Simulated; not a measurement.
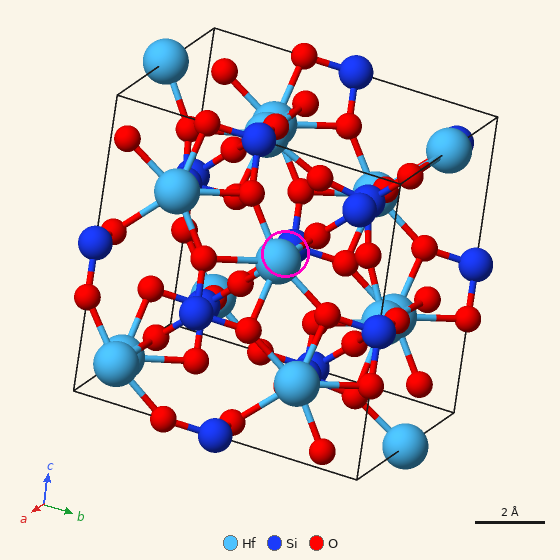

Ball-and-stick representation of a periodic structure, projected slightly off an axis. The supercell is outlined; an atom on or near a face, edge or corner is repeated at each equivalent position. The host is HfSiO4, in a cell of 48 sites, and the cell carries a charge of -2. A ring marks the defect's site.

Name the defect and give its surroundings.

A hafnium vacancy. Around the empty site lie eight O at about 2.2 to 2.5 Å.

The atoms were relaxed in the host's cell with the program, DFT PBE, scalar-relativistic, plane waves, PAW.

Timing: the PBE relaxation behind this (47 atoms in its input) took 39 s (wall time) on 4 threads of AMD EPYC 9R45 (Zen 5), with a peak memory of 2.2 GiB. The machine was shared, and the program was a development build.
